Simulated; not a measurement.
Geometry relaxation of Ga24N24O (charge −1) (part 1 of 4)

- system: Ga24N24O (defect cell, 49 atoms in the cell, total charge −1)
- method: DFT PBE, scalar-relativistic, plane waves, PAW, spin-polarised

The structure derives from a Materials Project entry. It belongs to a series of runs on one base structure; here: O interstitial, charge -1, atoms relaxed at the host's cell.

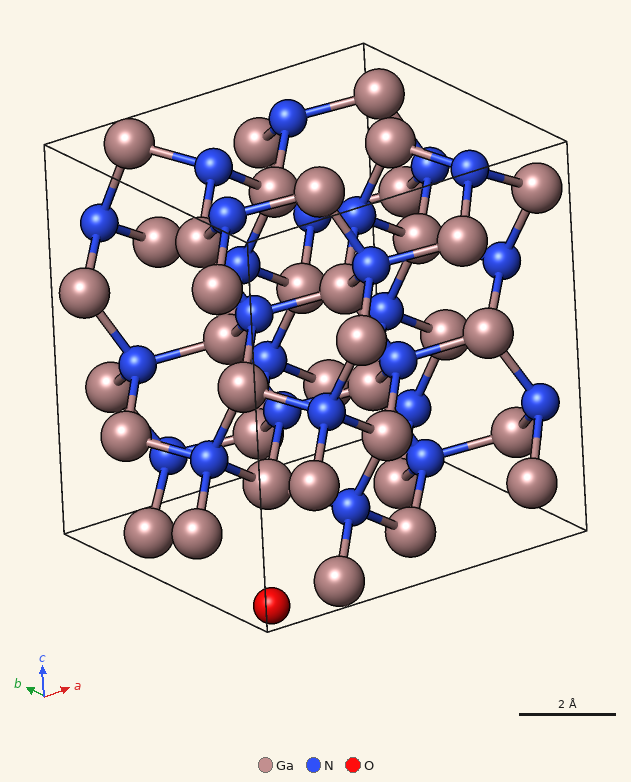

Figure 1. The starting structure (ball-and-stick view of the cell of the calculation, seen at an oblique angle).

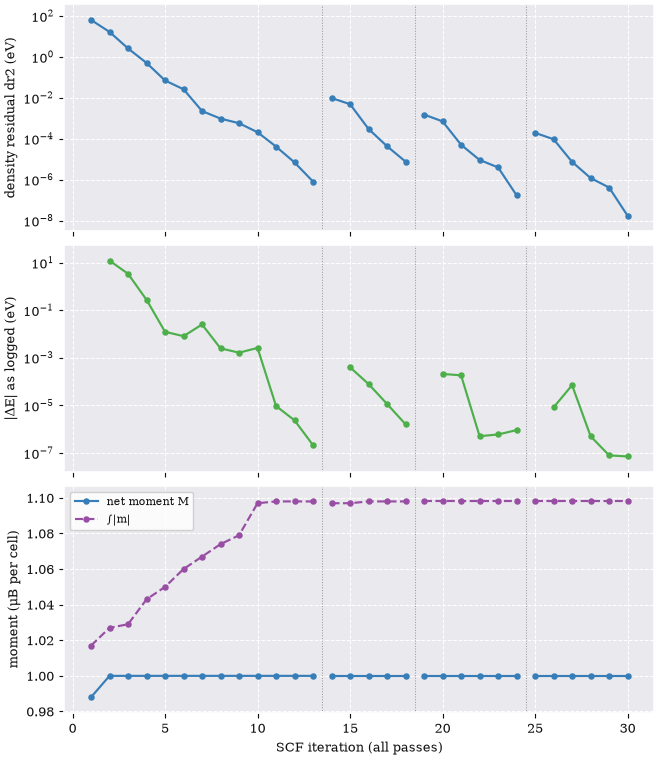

Figure 2. Convergence of the self-consistent field: density residual dr2, size of the energy change and magnetic moment against the SCF iteration. The dotted lines part the SCF passes of the relaxation: geometry steps, rejected trials and re-solves on a re-selected basis. The passes take 13, 5, 6 and 6 iterations. The net moment stays at 1.0 μB per cell.

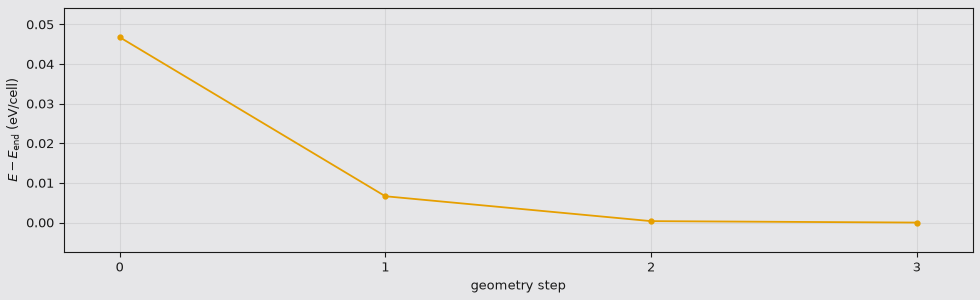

Figure 3. Progress of the relaxation, step by step (the first geometry is step 0 here and step 1 in the log).

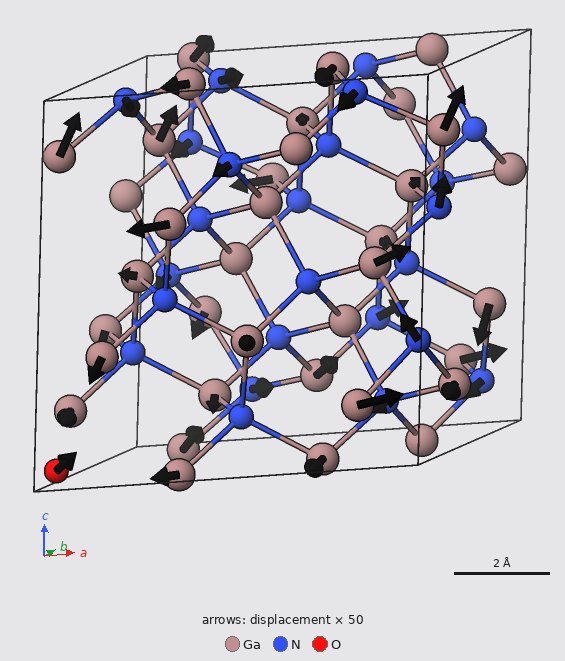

Figure 4. The starting structure with the displacements as black arrows, magnified 50 times (ball-and-stick view of the cell of the calculation, seen slightly off an axis). The largest moves, 0.021 Å, are those of Ga17, Ga20 and Ga23. By element the largest moves are Ga 0.021 Å, N 0.015 Å, O 0.013 Å. The cell stays as it was. Among the contacts that change: Ga4–N48 1.926 → 1.911 Å, Ga17–N45 2.068 → 2.055 Å, Ga11–N35 1.932 → 1.920 Å, Ga17–O49 1.940 → 1.929 Å. The energy falls by 46.8 meV per cell of the calculation in 3 geometry steps. The largest force component goes from 0.37 to 0.0057 eV/Å. (Atoms are counted from 1 in the order of the input.)

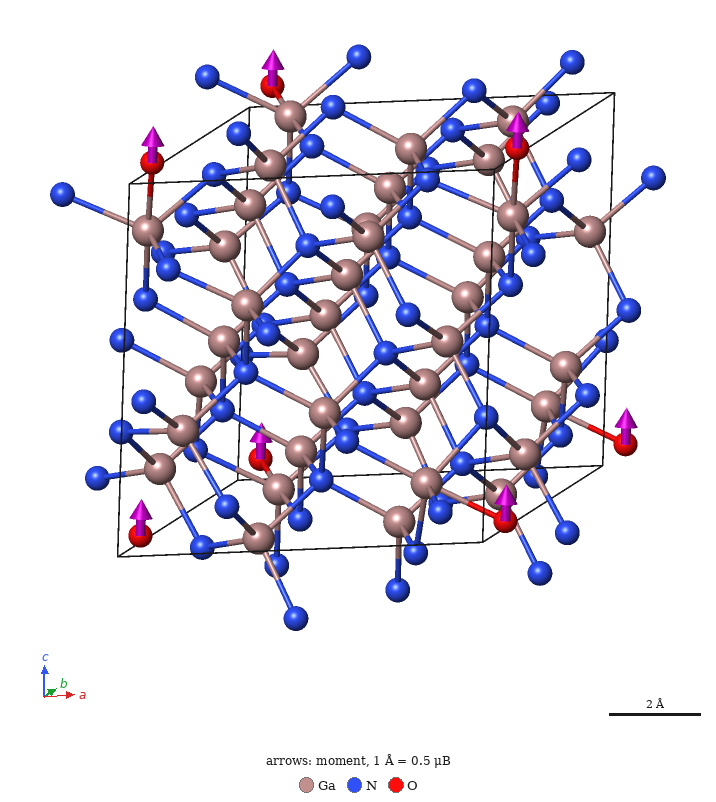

Figure 5. Magnetic moments of the sites as pink arrows (ball-and-stick view of the cell of the calculation, seen slightly off an axis; bonded neighbours outside the cell are drawn too); small moments hardly show. The run is collinear, so the axis drawn is arbitrary. Site moments: O49 (0.41 μB); N27, N32, N35 (0.07 μB). They are counted near the atoms and needn't add up to the moment of the cell. Atoms are counted from 1 in the order of the input.

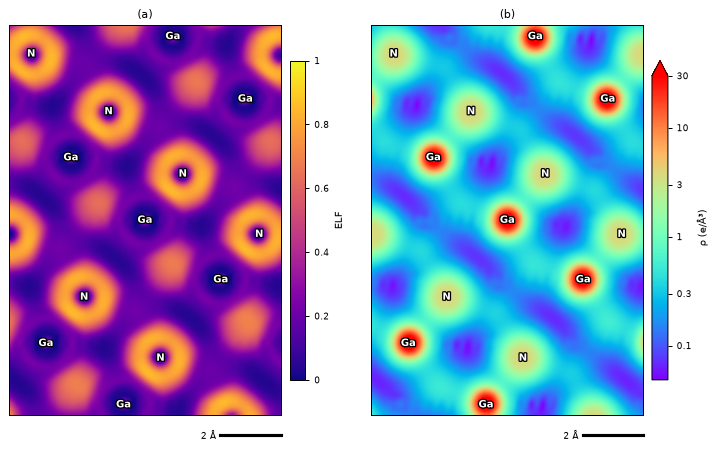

Figure 6. (a) electron localisation function; (b) valence electron density on the (11̄0) plane of the calculation cell. The section cuts through Ga and N sites. Ga–N (1.98 Å): ρ at the midpoint is about 0.71 e/Å³; the ELF is about 0.45 at the midpoint. Away from the nuclei the density in this plane falls to 0.05 e/Å³ at its lowest. In a PAW calculation such maps are meaningful between the atoms, not at the nuclei.

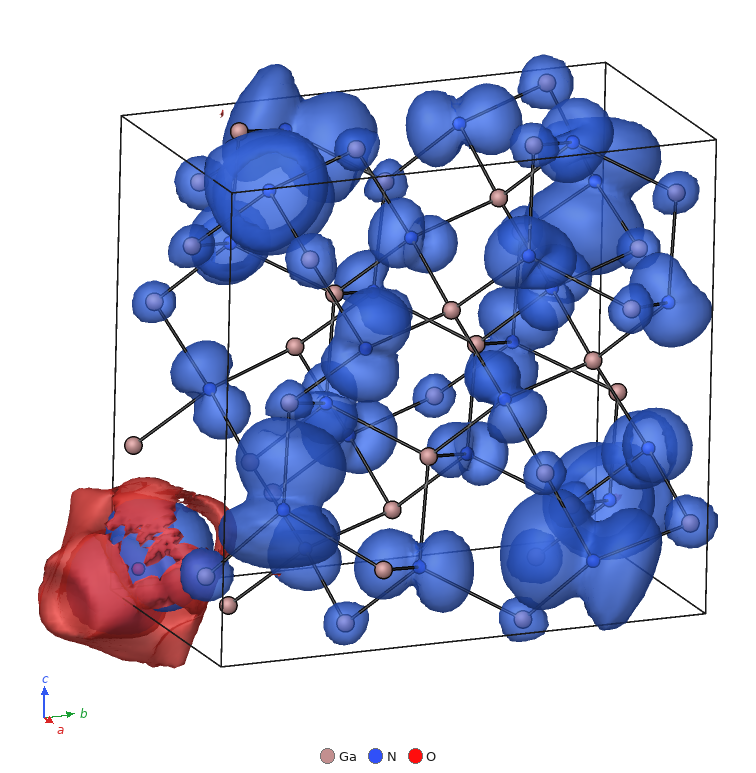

Figure 7. Isosurfaces of the spin density (up minus down) at +0.0015 (blue) and −0.0015 e/Å³ (red), seen slightly off an axis. Sticks mark near contacts. The outline is the calculation cell. The largest spin moments sit on O: +0.4 μB in one cell of 49 atoms: a single local moment. The cell of the calculation (49 atoms) carries 1.0 μB net.

These pictures come from the run below.

Input
```yaml
crystal:
  lattice:
    - [-3.2183708174, 5.5743817732, 5.2431684262]
    - [-3.2183708173, -5.5743817732, 5.2431684262]
    - [6.4367416346, 1.0e-10, 5.2431684262]
  atoms:
    - { symbol: Ga, position: [0.3343387974, 0.6678810938, 0.497177007] }
    - { symbol: Ga, position: [0.6678810938, 0.497177007, 0.3343387974] }
    - { symbol: Ga, position: [0.9987133061, 0.8327874057, 0.6614994278] }
    - { symbol: Ga, position: [0.1676656746, 0.5096271375, 0.8295694434] }
    - { symbol: Ga, position: [0.5096271375, 0.8295694434, 0.1676656746] }
    - { symbol: Ga, position: [0.1683345095, 1.0017731266, 0.3326026083], spin: 0.1 }
    - { symbol: Ga, position: [0.497177007, 0.3343387974, 0.6678810938] }
    - { symbol: Ga, position: [0.8327874057, 0.6614994278, 0.9987133061] }
    - { symbol: Ga, position: [0.8295694434, 0.1676656746, 0.5096271375] }
    - { symbol: Ga, position: [0.3326026083, 0.1683345095, 1.0017731266], spin: 0.1 }
    - { symbol: Ga, position: [0.6614994278, 0.9987133061, 0.8327874057] }
    - { symbol: Ga, position: [1.0017731266, 0.3326026083, 0.1683345095], spin: 0.1 }
    - { symbol: Ga, position: [0.6685806929, 0.8319376077, 0.4990373947] }
    - { symbol: Ga, position: [1.0000188143, 0.661917399, 0.3362049432] }
    - { symbol: Ga, position: [0.3362049432, 1.0000188143, 0.661917399] }
    - { symbol: Ga, position: [0.4990373947, 0.6685806929, 0.8319376077] }
    - { symbol: Ga, position: [0.8388576637, 1.0005291891, 0.164187678], spin: 0.1 }
    - { symbol: Ga, position: [0.5020472499, 0.1670364985, 0.3321681929] }
    - { symbol: Ga, position: [0.8319376077, 0.4990373947, 0.6685806929] }
    - { symbol: Ga, position: [0.164187678, 0.8388576637, 1.0005291891], spin: 0.1 }
    - { symbol: Ga, position: [0.1670364985, 0.3321681929, 0.5020472499] }
    - { symbol: Ga, position: [0.661917399, 0.3362049432, 1.0000188143] }
    - { symbol: Ga, position: [1.0005291891, 0.164187678, 0.8388576637], spin: 0.1 }
    - { symbol: Ga, position: [0.3321681929, 0.5020472499, 0.1670364985] }
    - { symbol: "N", position: [0.4607094757, 0.7919976603, 0.622820029] }
    - { symbol: "N", position: [0.7919976603, 0.622820029, 0.4607094757] }
    - { symbol: "N", position: [0.1299568835, 0.9547175669, 0.7763197624] }
    - { symbol: "N", position: [0.2925418021, 0.6303169286, 0.9594566977] }
    - { symbol: "N", position: [0.6303169286, 0.9594566977, 0.2925418021] }
    - { symbol: "N", position: [0.2948756826, 0.1271913245, 0.4572242935] }
    - { symbol: "N", position: [0.622820029, 0.4607094757, 0.7919976603] }
    - { symbol: "N", position: [0.9547175669, 0.7763197624, 0.1299568835] }
    - { symbol: "N", position: [0.9594566977, 0.2925418021, 0.6303169286] }
    - { symbol: "N", position: [0.4572242935, 0.2948756826, 0.1271913245] }
    - { symbol: "N", position: [0.7763197624, 0.1299568835, 0.9547175669] }
    - { symbol: "N", position: [0.1271913245, 0.4572242935, 0.2948756826] }
    - { symbol: "N", position: [0.4618838423, 0.6242904541, 0.2919594217] }
    - { symbol: "N", position: [0.7916526351, 0.4547964216, 0.1261212738] }
    - { symbol: "N", position: [0.1261212738, 0.7916526351, 0.4547964216] }
    - { symbol: "N", position: [0.2919594217, 0.4618838423, 0.6242904541] }
    - { symbol: "N", position: [0.6268030647, 0.7897600705, 0.9573654656] }
    - { symbol: "N", position: [0.308010976, 0.9576415478, 0.1314736609], spin: 0.1 }
    - { symbol: "N", position: [0.6242904541, 0.2919594217, 0.4618838423] }
    - { symbol: "N", position: [0.9573654656, 0.6268030647, 0.7897600705] }
    - { symbol: "N", position: [0.9576415478, 0.1314736609, 0.308010976], spin: 0.1 }
    - { symbol: "N", position: [0.4547964216, 0.1261212738, 0.7916526351] }
    - { symbol: "N", position: [0.7897600705, 0.9573654656, 0.6268030647] }
    - { symbol: "N", position: [0.1314736609, 0.308010976, 0.9576415478], spin: 0.1 }
    - { symbol: O, position: [0.045064642, 0.045064642, 0.045064642], spin: 0.1 }
  host:
    lattice:
      - [3.2183708173, 0.0, 0.0]
      - [-1.6091854087, 2.7871908866, 0.0]
      - [0.0, 0.0, 5.2431684262]
    atoms:
      - { symbol: Ga, position: [0.6666666667, 0.3333333333, 0.4991348648] }
      - { symbol: Ga, position: [0.3333333333, 0.6666666667, 0.9991348648] }
      - { symbol: "N", position: [0.6666666667, 0.3333333333, 0.8758651352] }
      - { symbol: "N", position: [0.3333333333, 0.6666666667, 0.3758651352] }
total_charge: -1
basis:
  ecutwfc: 420
  xc_grid: 2
kpoints:
  mp_grid: { grid: [2, 2, 2], shift: [0.5, 0.5, 0.5] }
hamiltonian:
  xc: pbe
scf:
  occupations: { method: gaussian, width: 0.01 }
output:
  forces: true
  stress: false
  eigenvalues: true
  populations: true
  charged_corrections:
    defect_position: [0.06944444, 0.06944444, 0.06944444]
    epsilon: [[10.4926, 0.0, 0.0], [0.0, 10.4926, 0.0], [0.0, 0.0, 11.6891]]
  write_density: true
  write_potential: true
  elf: true
  volumetric_format: npy
magnetization:
  spin_polarized: true
relax:
  adjacent_minimum: "off"
  f_tol: 0.025
  max_steps: 45
```

Command:
```bash
dft run input.yaml --threads 4 --pin off --max-ram 6144MiB --backend cpu --events-out ev --progress --plain --runs-dir out
```

What the program printed
```
Engine: dft, aarch64-unknown-linux-gnu
Pseudopotentials: kind: paw
Pseudopotential: Ga, paw, valence charge 13, recommended cutoff 420 eV (normal), Ga.paw
Pseudopotential: N, paw, valence charge 5, recommended cutoff 420 eV (normal), N.paw
Pseudopotential: O, paw, valence charge 6, recommended cutoff 420 eV (normal), O.paw
Functional definition: PBE
  parameter kappa = 0.804
  parameter beta = 0.06672455060314922
  exchange = pbe_x(kappa = kappa, mu = beta*pi^2/3)
  correlation = pbe_c(beta = beta)
Crystal: 49 atoms, lattice volume = 564.388 Å³
Basis set: ecut = 420 eV, 11057 PW (Γ), exchange–correlation on 120×120×120 points (8 copies of the dense FFT grid, shifted against one another)
Bands: 269, of which v1, the nominal top of the filled ones, is band 220 counted from 1 (219 counted from 0)
Symmetry: 3 space group operations
Space group: R3 (ITA 146), of the structure as read, at distance tolerance 8.3e-5 Å
Magnetic group: BNS 146.10 (UNI 1240), of the structure as read, at distance tolerance 8.3e-5 Å
k-points: 2 of 8 (time reversal used)
Non-local potential: Ga, projectors of the file, l = 0: 2, l = 1: 2, l = 2: 3, l = 3: 1
Non-local potential: N, projectors of the file, l = 0: 2, l = 1: 2, l = 2: 1
Non-local potential: O, projectors of the file, l = 0: 2, l = 1: 2, l = 2: 1
PAW form: soft (Blöchl's): semilocal exchange-correlation on the pseudo side does not see the compensation charge
PAW one-centre angular grid: Ga, 590 points (default); XC on 64 Gauss nodes
PAW one-centre angular grid: N, 110 points (default); XC on 64 Gauss nodes
PAW one-centre angular grid: O, 110 points (default); XC on 64 Gauss nodes
Initial density: superposition of atomic densities (chi_scale 0.1, normalization cell, long waves kept (reshape's long-wave potential 0.37 eV rms))
Starting moments: Σ|m| = 1 μB on 10 of 49 sites
Initial wavefunctions: pseudopotential atomic-orbital guess
Functional: x = pbe(κ = 0.804, μ = 0.2195149727645171), c = pbe(β = 0.06672455060314922)
```

Time and hardware: the PBE relaxation behind this (49 atoms in its input) needed 3.9 min on 4 threads (processor not recorded). The program was a development build.
